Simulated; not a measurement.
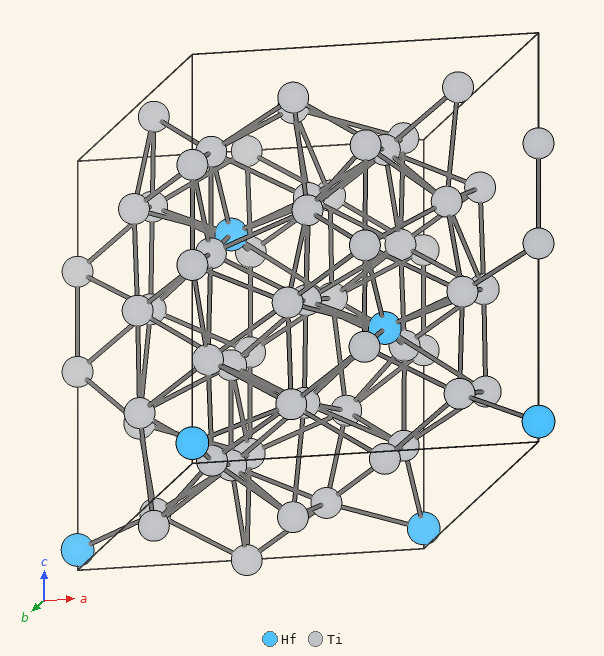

Ball-and-stick drawing of the structure, looking from a general direction. The edges of the conventional unit cell are marked. Cell: a = 9.208 Å, b = 9.208 Å, c = 11.277 Å, α = 90.00°, β = 90.00°, γ = 120.00°.

Characterise what is shown.

- The material is HfTi$_{14}$.
- The lattice is rhombohedral (trigonal R) and the space group R3m (No. 160).
- The cell has 45 atoms, namely 3 Hf, 42 Ti.
- The coordination, counted out to bonding distance, is Hf 9 and Ti 7 to 10 (mean 8.9). Some metal-metal contacts may not be counted.

The initial geometry was a measured structure from the Crystallography Open Database, repeated into a supercell with a point defect put in. Earlier steps of the study, as a rule a relaxation of our own, may have changed the cell and positions, so they can lie some per cent off the listed ones. An electronic-structure calculation with the program was run on it.

The PBE path search behind this (15 atoms in its input) took 8.5 min of wall time on 4 threads of Intel Xeon Platinum 8488C (Sapphire Rapids), with a peak memory of 4.3 GiB. The host was shared with other jobs. The program was a development build.
